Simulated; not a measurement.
Consider Ag.

Input file:

```
crystal:
  lattice:
    - [2.8674622166, 0.0, 0.0]
    - [-1.4337311083, 2.4832951239, 0.0]
    - [0.5619048286, 0.0, 9.3650804762]
  atoms:
    - { symbol: Ag, position: [0.0, 0.0, 0.0] }
    - { symbol: Ag, position: [0.0, 0.0, 0.5] }
    - { symbol: Ag, position: [0.3317548746, 0.6635097492, 0.25] }
    - { symbol: Ag, position: [0.6682451254, 0.3364902508, 0.75] }
basis:
  ecutwfc: 420
kpoints:
  mp_grid: { grid: [24, 24, 6] }
hamiltonian:
  xc: pbesol
scf:
  occupations: { method: gaussian, width: 0.1 }
output:
  forces: true
  stress: true
  eigenvalues: true
  write_density: true
  write_potential: true
  elf: true
  volumetric_format: npy
relax:
  adjacent_minimum: "off"
  f_tol: 0.008
  max_steps: 40
```

Command:

```sh
dft run input.yaml --threads 1 --pin off --max-ram 2560MiB --backend cpu --events-out ev --progress --plain --runs-dir out
```

Below, planes, directions and counts refer to the conventional cell (a = 2.87 Å, b = 4.97 Å, c = 9.38 Å, α = 90.00°, β = 93.43°, γ = 90.00°).

The fields are those of the run's last geometry, not of the input's.

Space group C2/c; a cell that goes back to a database of computed crystals (as listed there, or changed since), not necessarily the ambient phase.

Method: DFT PBEsol, scalar-relativistic, plane waves, PAW.

**Predict the valence pseudo-density and electron localisation function between the atoms.**

Ag–Ag (2.86 Å): the density is about 0.23 e/Å³ at the midpoint; the ELF is about 0.15 at the midpoint (no shared electron pair shows on this line).

**Does the calculation give a band gap?**

It is metallic or semimetallic at this level of theory: no gap opens.

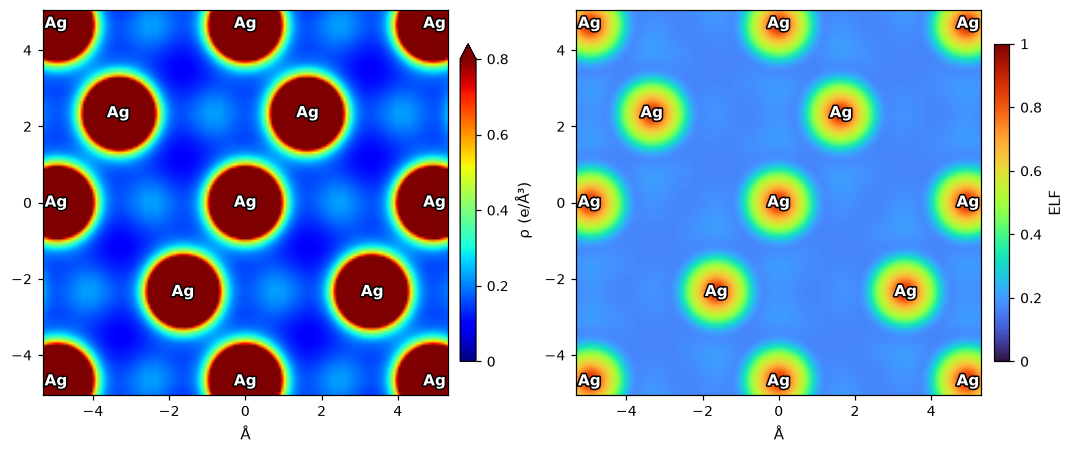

Computed valence pseudo-density and electron localisation function on the (100) plane of the conventional cell, in this order. 

Core electrons are frozen (PAW), and the valence fields are smoothed inside the atomic spheres.

A run of the PBEsol relaxation behind this (4 atoms in its input) needed 2.8 min of wall time on one thread of Intel Xeon Platinum 8488C (Sapphire Rapids), with a peak memory of 1.8 GiB. The host was shared with other jobs. The program was a development build.
